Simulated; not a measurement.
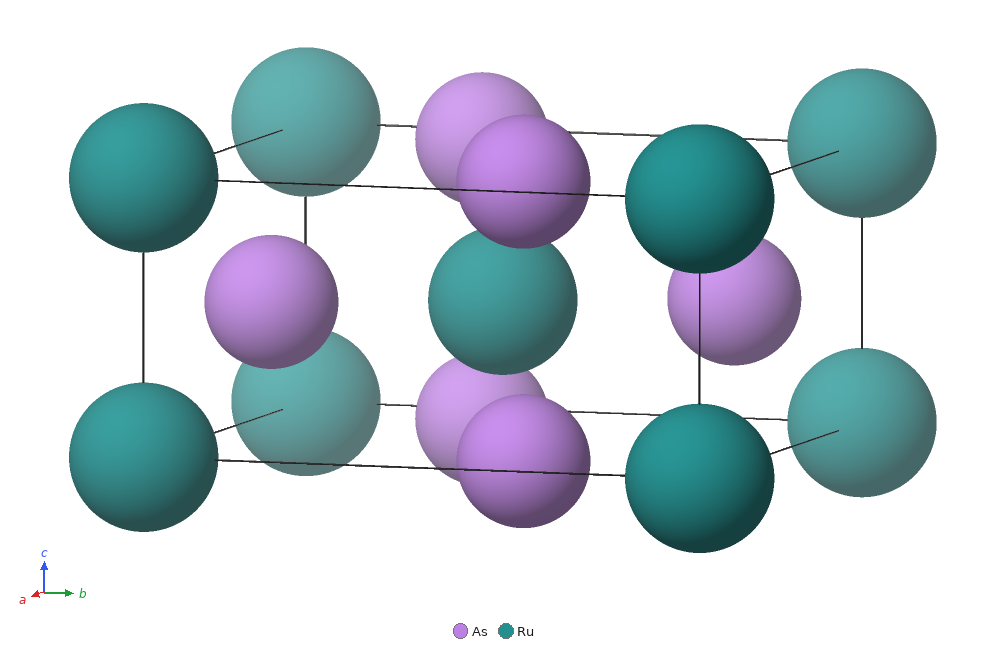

A spheres-only rendering, viewed slightly off an axis. One conventional unit cell is framed, with atoms on its boundary repeated.

Question: Count the atoms and give the formula.

Answer: As2Ru. The cell holds 4 As, 2 Ru, counting shared atoms by their share.

Question: State the lattice type.

Answer: Primitive orthorhombic.

Question: Identify the space group.

Answer: Pnnm (No. 58), with As on 4g and Ru on 2a.

It goes back to a structure as deposited in the Crystallography Open Database. Earlier steps of the study, as a rule a relaxation of our own, may have changed the cell and positions, so they can lie some per cent off the listed ones. The program was used for an electronic-structure calculation on it.

The r2SCAN single point behind this (6 atoms in its input) needed 73 s of wall time on one thread of Arm Neoverse V2, with a peak memory of 0.84 GiB. The host was shared with other jobs. The program was a development build.
